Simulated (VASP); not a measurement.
# Li: 7 runs along one coordinate

System: Li (R-3m, 3 atoms in the cell).
Method: Kohn-Sham DFT of a periodic cell, PBE, VASP PAW PBE potentials, recommended, no spin polarisation (VASP 6.6.1).

The 7 runs differ only in the geometry, by an even scaling of the cell at fixed fractional positions. The structure derives from an entry of the Crystallography Open Database.

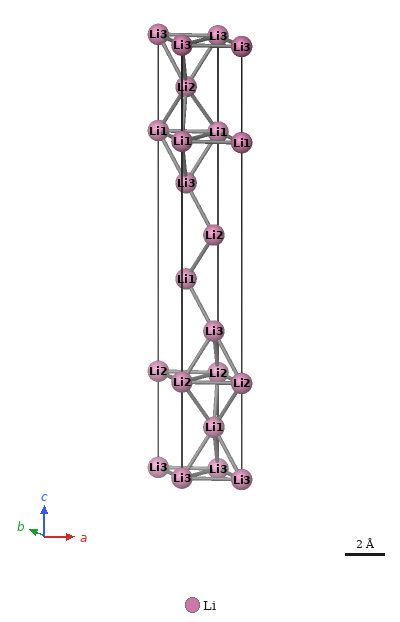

Figure 1. The structure of run 4 (ball-and-stick view of the cell 3 times as large as that of the calculation, set on its symmetry axes, seen slightly off an axis; atoms are numbered from 1 in the order of the input).

**INCAR of run 4**
```
SYSTEM = Li
ALGO = Normal ; EDIFF = 1E-7
ENCUT = 520 ; GGA = PE
ISIF = 2 ; ISMEAR = -1
LASPH = .TRUE. ; LCHARG = .TRUE.
LELF = .TRUE. ; LREAL = .FALSE.
LVHAR = .TRUE. ; LWAVE = .FALSE.
NBANDS = 12 ; NELM = 60
PREC = Accurate ; SIGMA = 0.05
```

**KPOINTS of run 4**
```
k-points
0
G
  10 10 10
  0 0 0
```

**POSCAR of run 4**
```
Li
1.0
    1.5505000000      0.8951815924      7.5883000000
   -1.5505000000      0.8951815924      7.5883000000
    0.0000000000     -1.7903631848      7.5883000000
Li
3
Direct
    0.7780000000      0.7780000000      0.7780000000
    0.2220000000      0.2220000000      0.2220000000
    0.0000000000      0.0000000000      0.0000000000
```

Command:
```bash
cat potpaw_PBE.64/Li_sv/POTCAR > POTCAR
mpirun -np 1 vasp_std > vasp.out
```

Run 6 has the same physical settings and fractional positions; its lattice vectors (Å) are:
```
   1.570904    0.906962    7.688158
  -1.570904    0.906962    7.688158
   0.000000   -1.813923    7.688158
```

**Results, with one run withheld**

| run | volume per atom (Å³) | free energy per atom, from the lowest run given (meV) | pressure (GPa) |
| --- | --- | --- | --- |
| 1 | 19.801 | 0.53 | 0.25 |
| 2 | 20.222 | 0.00 | −0.06 |
| 3 | 20.644 | 0.22 | −0.33 |
| 4 | 21.065 | 1.14 | −0.58 |
| 5 | 21.486 | 2.71 | −0.81 |
| 6 | 21.907 | ? | ? |
| 7 | 22.329 | 7.56 | −1.22 |

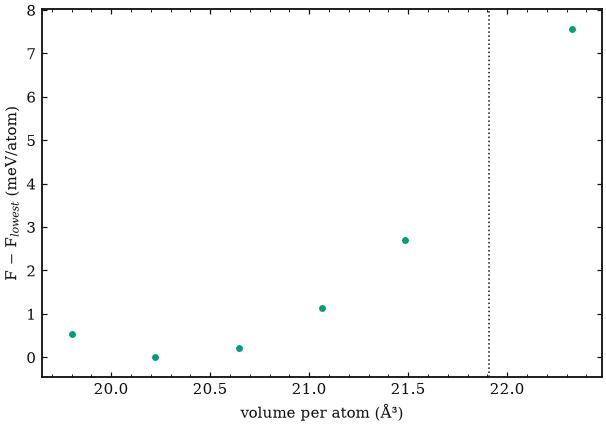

Figure 2. Free energy per atom of the runs given; the dotted line marks run 6.

What should run 6 give?

A cubic polynomial in V^(−2/3) (the Birch–Murnaghan form), fitted to the 6 runs given, misses them by under 0.01 meV per atom. With x = V^(−2/3) − 0.13181 Å⁻², it reads F = 0.69499 − 559.85 x + 1.1098e+05 x² − 3.8382e+05 x³ (meV per atom). At run 6 it gives 4.86 meV per atom, and the run itself gives 4.86. The slope of the fit gives a pressure −dF/dV of −0.93 GPa there, and the run prints −1.02 GPa. The two needn't agree exactly: the fit is approximate, and the printed stress carries an error of its own. The fit has its minimum at 20.303 Å³ per atom, where V d²F/dV² gives 13.7 GPa. Cell shape and fractional positions are held, so this is the stiffness under even scaling; the relaxed bulk modulus wasn't computed.

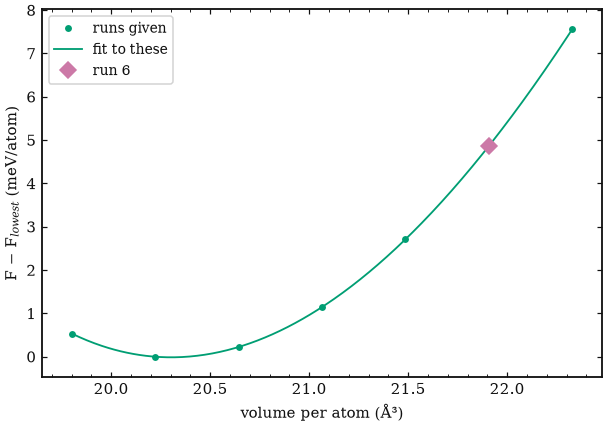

Figure 3. The fit and the withheld run.

**OSZICAR and lines of OUTCAR (run 6)**
```
N       E                     dE             d eps       ncg     rms          rms(c)
DAV:   1     0.255425143460E+02    0.25543E+02   -0.35259E+03  2784   0.650E+02
DAV:   2     0.470644901063E+00   -0.25072E+02   -0.24265E+02  3336   0.147E+02
DAV:   3    -0.561039253644E+01   -0.60810E+01   -0.60274E+01  5292   0.379E+01
DAV:   4    -0.571381500421E+01   -0.10342E+00   -0.10335E+00  3736   0.858E+00
DAV:   5    -0.571601203017E+01   -0.21970E-02   -0.21968E-02  4336   0.103E+00    0.457E-01
DAV:   6    -0.571245550056E+01    0.35565E-02   -0.15137E-03  4868   0.185E-01    0.259E-01
DAV:   7    -0.571060447890E+01    0.18510E-02   -0.15080E-03  5436   0.196E-01    0.357E-02
DAV:   8    -0.571059529547E+01    0.91834E-05   -0.11696E-04  3972   0.891E-02    0.228E-02
DAV:   9    -0.571059421617E+01    0.10793E-05   -0.22964E-05  4532   0.232E-02    0.233E-03
DAV:  10    -0.571059358558E+01    0.63059E-06   -0.10488E-07  3732   0.223E-03    0.429E-04
DAV:  11    -0.571059333511E+01    0.25046E-06   -0.15253E-08  2576   0.118E-03    0.158E-04
DAV:  12    -0.571059336858E+01   -0.33464E-07   -0.38400E-09  2348   0.563E-04
   1 F= -.57105934E+01 E0= -.57044123E+01  d E =-.123622E-01
[... from OUTCAR:]
  free energy    TOTEN  =        -5.71059337 eV
  energy without entropy =       -5.69823120  energy(sigma->0) =       -5.70441229
 E-fermi :   0.3762     XC(G=0):  -6.8579     alpha+bet : -6.8278
  free  energy   TOTEN  =        -5.7105933686 eV
  energy  without entropy=       -5.6982312040  energy(sigma->0) =       -5.70441229
```

Wall times with 3 atoms in the input: PBE single point, 5.9 min; PBE equation of state (6 runs), 4.4 to 8 min each. They ran on one MPI rank of Intel Xeon Platinum 8488C (Sapphire Rapids). The times give a sense of scale, and aren't a controlled comparison. The hosts were shared, so the times are rough.
